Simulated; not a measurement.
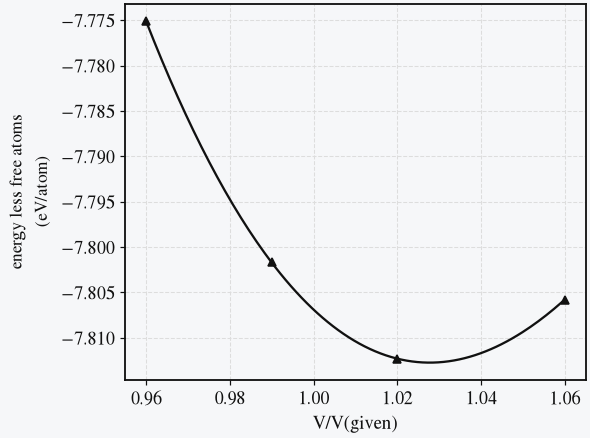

The picture above shows the energy less free atoms against V/V(given) for KTaO₃, space group Pm-3m (No. 221).

Structure:
```
K Ta O
1.0
     3.98830    0.00000    0.00000
     0.00000    3.98830    0.00000
     0.00000    0.00000    3.98830
K Ta O
1 1 3
Direct
  0.50000 0.50000 0.50000
  0.00000 0.00000 0.00000
  0.50000 0.00000 0.00000
  0.00000 0.50000 0.00000
  0.00000 0.00000 0.50000
```

How it was computed, with an electronic-structure code: periodic Kohn-Sham DFT of a crystal at fixed atoms, scaled to the stated factor times the given cell; pressure positive in compression, energy less spherical unpolarised free atoms. Level: PBE.

method all-electron LAPW; relativity scalar; k mesh 5×5×5; occupations Fermi–Dirac; smearing width 0.01 eV; basis error target 0.5 (meV/atom); nucleus Gaussian.

V(given) is 12.69 Å³/atom.

From this curve and the settings, what does the calculation give for the pressure at the same points?

The pressure falls from 14.9 GPa at V/V(given) 0.96 to −5.3 GPa at 1.06, and changes sign near 1.03.

| V/V(given) | pressure (GPa) |
| --- | --- |
| 0.96 | 14.9 |
| 0.99 | 7.7 |
| 1.02 | 1.5 |
| 1.06 | −5.3 |

Caveats: no spin-orbit coupling on heavy atoms.

Cost: 4 timed runs behind this (inputs of 5 atoms) needed 12 to 13 s of wall time each, on 2 threads of Intel Xeon 6975P-C (Granite Rapids). Launch command: `dft run input.yaml --threads 2 --pin off --max-ram 6144MiB --backend cpu --events-out ev --progress --plain --runs-dir out`. The hosts were shared, and the program was a development build.
